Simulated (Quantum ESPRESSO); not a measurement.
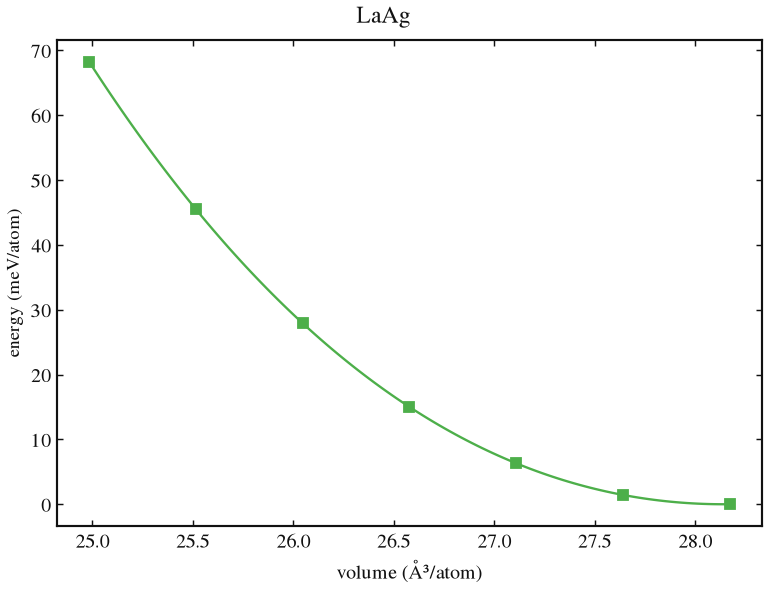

The picture above shows the energy against volume for LaAg, space group Pm-3m (No. 221).

Cell as given: a = 3.760 Å, b = 3.760 Å, c = 3.760 Å, α = 90.00°, β = 90.00°, γ = 90.00°; 2 atoms.

How it was computed, with Quantum ESPRESSO 7.5: plane-wave DFT, no spin polarisation; energies at scaled volumes of the given cell, shape and fractions fixed, counted from the fit's minimum, third-order Birch-Murnaghan fit. Level: PBE.

- k mesh: 7×7×7
- occupations: Fermi–Dirac
- smearing width: 0.05 eV
- potentials: SSSP 1.3 efficiency PBE
- wave cutoff: 816.3 eV
- density cutoff: 5987 eV

This calculation gives: equilibrium volume 28.14 Å³/atom and bulk modulus 50.0 GPa.

Now La is replaced by Sc on all its sites, which gives ScAg in the same structure. The second calculation uses k mesh 8×8×8. Predict the effect.

The equilibrium volume falls from 28.14 to 20.29 Å³/atom (−28 %) and the bulk modulus rises from 50.0 to 81.2 GPa (+62 %).

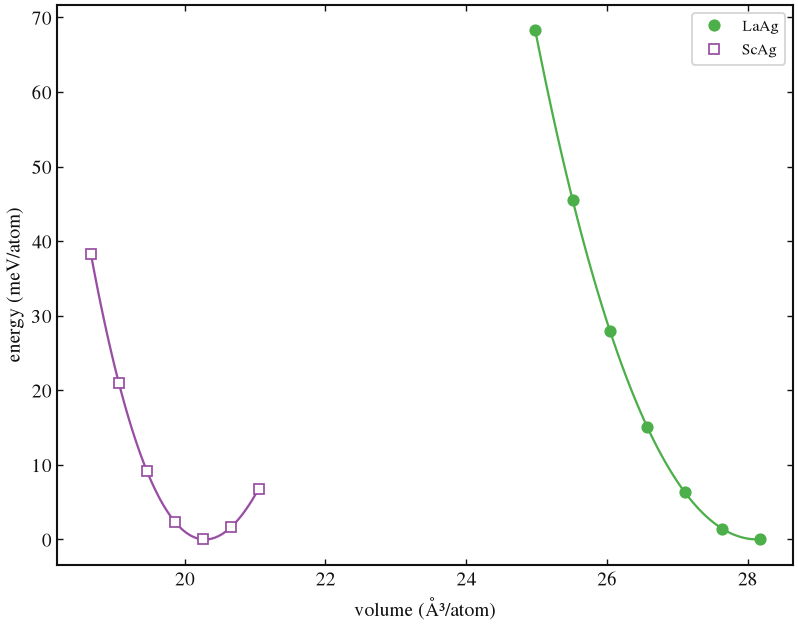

The two results together.

For LaAg, limits of the calculation: the fit and the printed pressures may not fully agree, or the minimum may lie near the end of the range.

V0 and the bulk modulus come from third-order Birch–Murnaghan fits.

Of two timed runs behind this (PBE equation of state; inputs of 2 atoms), the shorter needed 2.2 min of wall time and the longer 6.4 min, on one thread of Arm Neoverse V1 or Arm Neoverse V2. Launch command: `OMP_NUM_THREADS=1 pw.x -in pw.in > pw.out`. The hosts were shared with other jobs.
